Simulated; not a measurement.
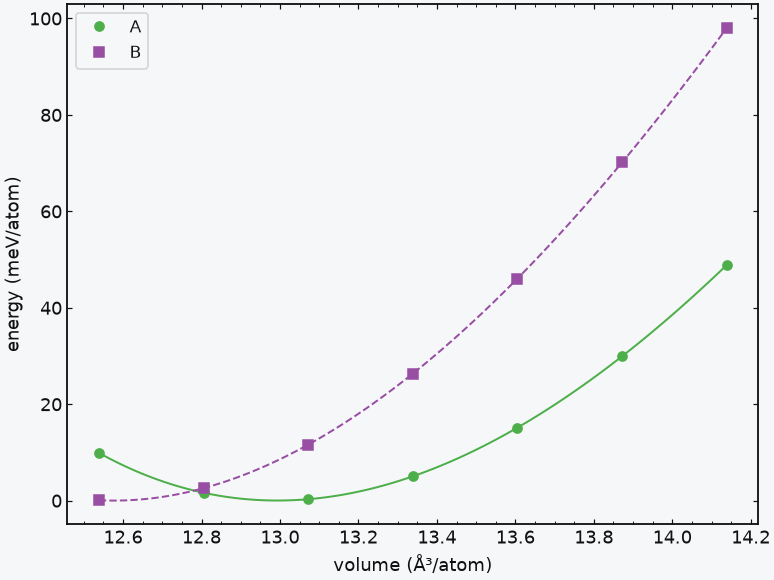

The figure compares two calculations of the energy against volume, each curve from its own zero. The first is for CuPd, space group Pm-3m (No. 221).

The cell holds 2 atoms.

Method: plane-wave DFT, no spin polarisation; energies at scaled volumes of the given cell, shape and fractions fixed, counted from the fit's minimum, third-order Birch-Murnaghan fit. Level: LDA.

- k mesh: 9×9×9
- occupations: Fermi–Dirac
- smearing width: 0.05 eV
- potentials: built-in PAW
- wave cutoff: 420 eV
- density cutoff: 1680 eV

In the second, the level changes from LDA to PBEsol.

Which of A and B is the second calculation, and what did the change do?

Answer. A. The equilibrium volume rises from 12.58 to 12.99 Å³/atom (+3.3 %) and the bulk modulus falls from 207 to 185 GPa (−11 %).

For LDA, limits of the calculation: the fit and the printed pressures may not fully agree, or the minimum may lie near the end of the range.

V0 and the bulk modulus come from third-order Birch–Murnaghan fits.

Run times: 16 timed runs behind this (inputs of 2 atoms) took 2.3 to 32 s of wall time each (median 3.7 s), on 1 to 2 threads of Intel Xeon at 2.3 GHz or Intel Xeon at 2.5 GHz (Skylake/Cascade Lake). The hosts were shared with other jobs. The program was a development build.
